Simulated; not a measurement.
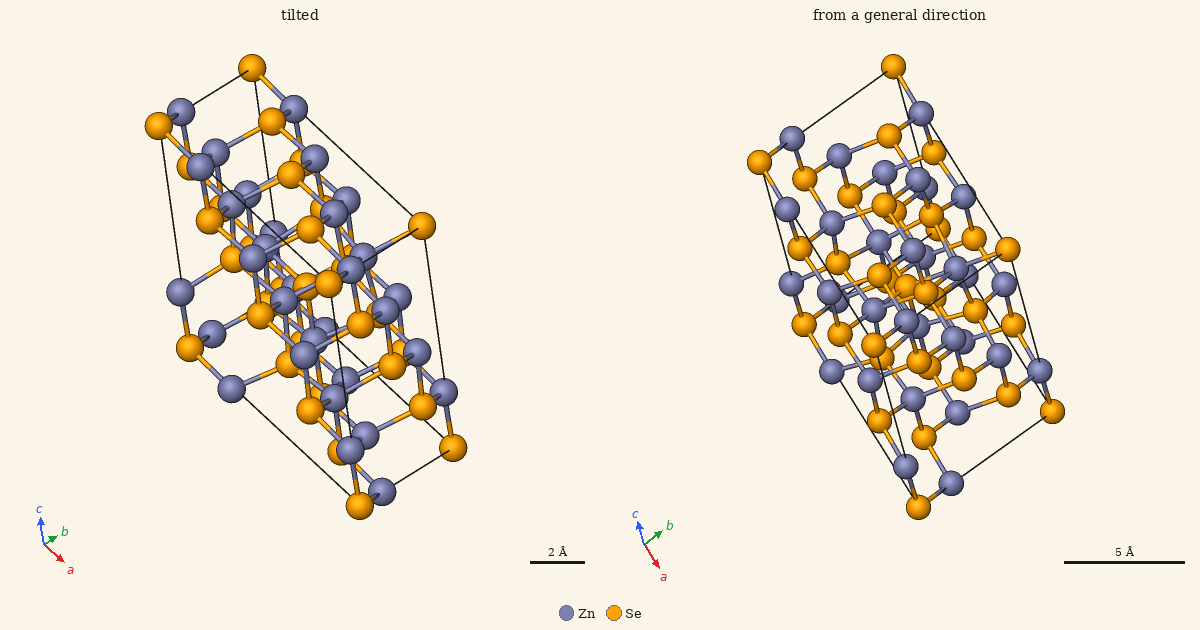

An orthographic ball-and-stick view of the structure, slightly off an axis and from a general direction. The outline marks the supercell. The host is ZnSe, in a cell of 32 sites, and the cell carries a charge of -2.

Where does the cell differ from the host, and how?

Answer. An interstitial selenium atom. It is bonded to four Zn in a tetrahedral arrangement at about 2.4 Å.

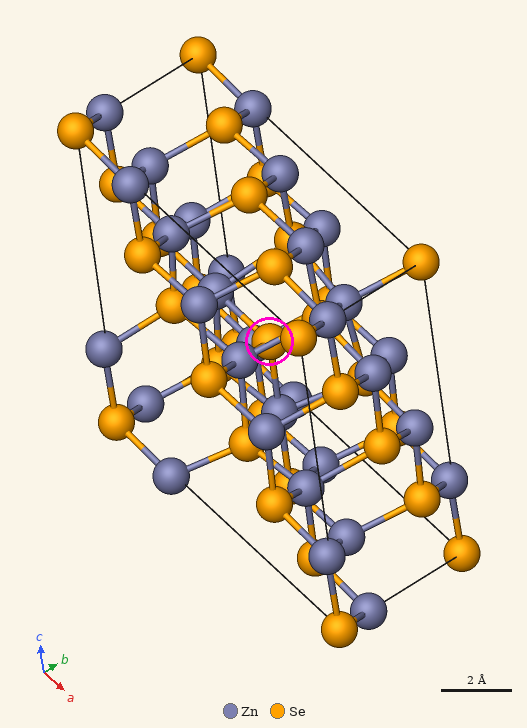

The same cell with a ring at the defect's site.

The atoms were relaxed in the host's cell with the program, DFT PBE, scalar-relativistic, plane waves, PAW.

The PBE relaxation behind this (33 atoms in its input) needed 45 s of wall time on 4 threads of Intel Xeon at 2.6 GHz (Ice Lake), with a peak memory of 2.3 GiB. The machine was shared, and the program was a development build.
